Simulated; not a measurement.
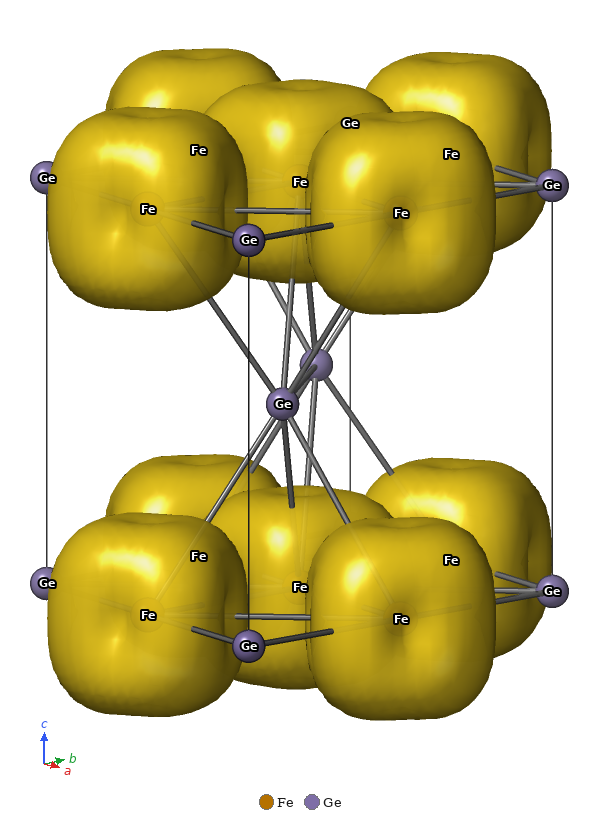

FeGe. Isosurface of the magnetisation density (up minus down) at +0.03 e/Å³ (yellow), seen slightly off an axis. Sticks mark near contacts.

Space group P6/mmm; a structure from a database of computed crystals, not necessarily the ambient phase; changed on purpose from its base cell (volume × 0.94, shape and atoms relaxed); computed pressure about 12 GPa in this cell; spin-polarised.

Theory: DFT PBEsol, scalar-relativistic, plane waves, PAW.

The density is the valence pseudo-density of a PAW calculation; it isn't the true density close to the nuclei.

Question: Where is the spin, and how is it ordered?

Answer: The largest spin moments sit on Fe: +1.2 μB (×3) in one cell of 6 atoms, with smaller moments on other sites: Ge (up to −0.05 μB): parallel main moments (a ferromagnetic arrangement) in this solution. The cell of the calculation (6 atoms) carries 3.5 μB of net spin moment.

A run of the PBEsol fixed-volume relaxation behind this (6 atoms in its input) needed 89 s on 2 threads of Intel Xeon 6975P-C (Granite Rapids), with a peak memory of 1 GiB. The host was shared, so the time is rough. The program was a development build.
